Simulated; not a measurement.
**VI2: density, localisation and related maps**

Input file:

```
crystal:
  lattice:
    - [4.116368139, 0.0, 0.0]
    - [-2.0581840695, 3.5648793797, 0.0]
    - [0.0, 0.0, 7.1192352701]
  atoms:
    - { symbol: V, position: [0.0, 0.0, 0.0], spin: 2.93 }
    - { symbol: I, position: [0.66666667, 0.33333333, 0.7768433] }
    - { symbol: I, position: [0.33333333, 0.66666667, 0.2231567] }
basis:
  ecutwfc: 420
kpoints:
  mp_grid: { grid: [9, 9, 4] }
hamiltonian:
  xc: pbesol
scf:
  occupations: { method: gaussian, width: 0.02 }
output:
  forces: true
  stress: true
  eigenvalues: true
  populations: true
  write_density: true
  write_potential: true
  elf: true
  volumetric_format: npy
magnetization:
  spin_polarized: true
relax:
  adjacent_minimum: "off"
  f_tol: 0.005
  max_steps: 80
  cell: { stress_tol: 0.05 }
```

Run with:

```sh
dft run input.yaml --threads 1 --pin off --max-ram 1331MiB --backend cpu --events-out ev --progress --plain --runs-dir out
```

Below, planes, directions and counts refer to the conventional cell (a = 4.03 Å, b = 4.03 Å, c = 6.70 Å, α = 90.00°, β = 90.00°, γ = 120.00°).

The fields are those of the relaxed geometry.

Space group P-3m1; a structure from a database of computed crystals, not necessarily the ambient phase; spin-polarised.

All numbers below come from DFT PBEsol, scalar-relativistic, plane waves, PAW.

In a PAW calculation such maps are meaningful between the atoms, not at the nuclei.

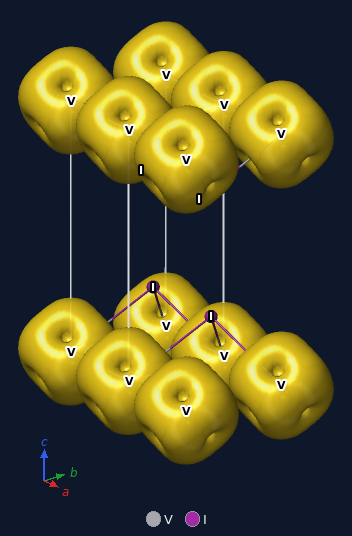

Figure 1. Isosurface of the spin density at +0.05 e/Å³ (yellow), seen slightly off an axis. Sticks mark near contacts.

Which atoms carry the moments, and with what signs?

The spin density sits on V: +2.6 μB in one cell of 3 atoms: parallel moments, as they must be, since the calculation's own cell holds one magnetic site. The cell of the calculation (3 atoms) carries 3.0 μB of net spin moment.

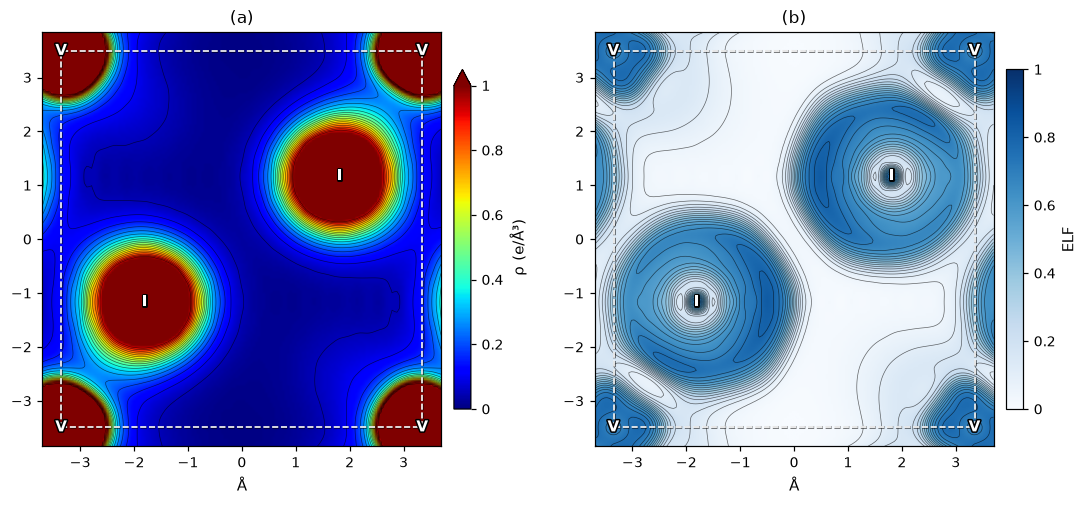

Figure 2. (a) valence charge density (pseudo); (b) ELF on the (110) plane of the conventional cell.

Read the bonding off the picture.

- Atoms in the plane: V and I.
- V–I (2.79 Å): the density is about 0.34 e/Å³ at the midpoint, with its minimum of 0.26 e/Å³ about 1.2 Å from V; the ELF is about 0.65 at the midpoint.
- Between the atoms the lowest density in this plane is 0.006 e/Å³.
- The features right at V lie inside the PAW spheres, where the map follows smoothed inner orbitals and isn't to be read closely.

Does the calculation give a band gap?

It is gapped, with a Kohn–Sham gap of 0.91 eV on the k-point mesh, an upper bound to the gap of this method.

Run time: the PBEsol cell relaxation behind this (3 atoms in its input) needed 5.3 min of wall time on one thread (processor not recorded). The program was a development build.
